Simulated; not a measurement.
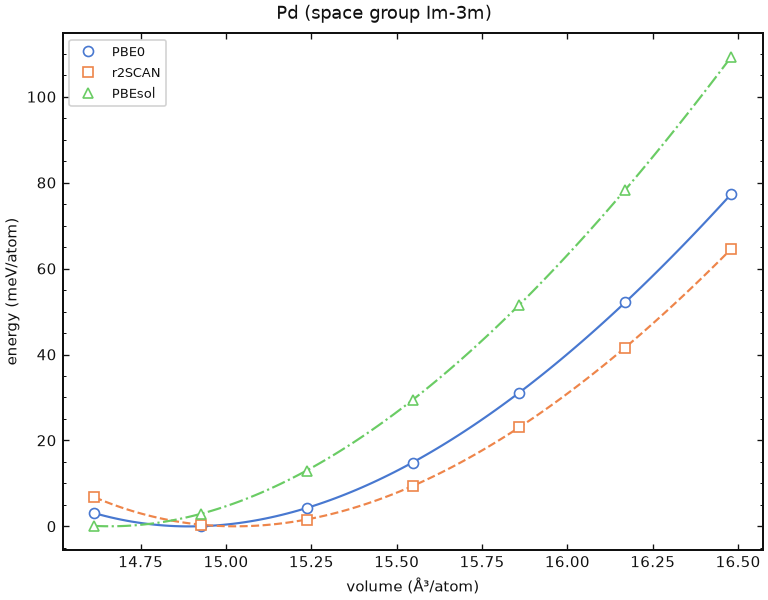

The figure shows the energy against volume, with one curve for each functional, for Pd (space group Im-3m).

Computed with an electronic-structure code: plane-wave DFT, no spin polarisation; energies at scaled volumes of the given cell, shape and fractions fixed, counted from the fit's minimum, third-order Birch-Murnaghan fit. All runs: no spin polarisation.

occupations Fermi–Dirac; smearing width 0.05 eV; potentials built-in PAW.

Settings that differ: PBE0: density cutoff 1680 eV, wave cutoff 420 eV, k mesh 6×6×6; r2SCAN: density cutoff 2000 eV, wave cutoff 500 eV, k mesh 12×12×12; PBEsol: density cutoff 1680 eV, wave cutoff 420 eV, k mesh 12×12×12.

> Order the curves by fitted equilibrium volume, smallest first.

PBEsol 14.660, PBE0 14.893, r2SCAN 15.027 Å³/atom.

Limits of the calculation: coarse k mesh (PBE0); the fit and the printed pressures don't fully agree, or the minimum lies near the end of the range (PBEsol).

Timing: 24 timed runs behind this took 2.2 s to 2 min of wall time each (median 7.6 s), on 2 threads of Intel Xeon at 2.5 GHz (Skylake/Cascade Lake). The hosts were shared with other jobs. The program was a development build.
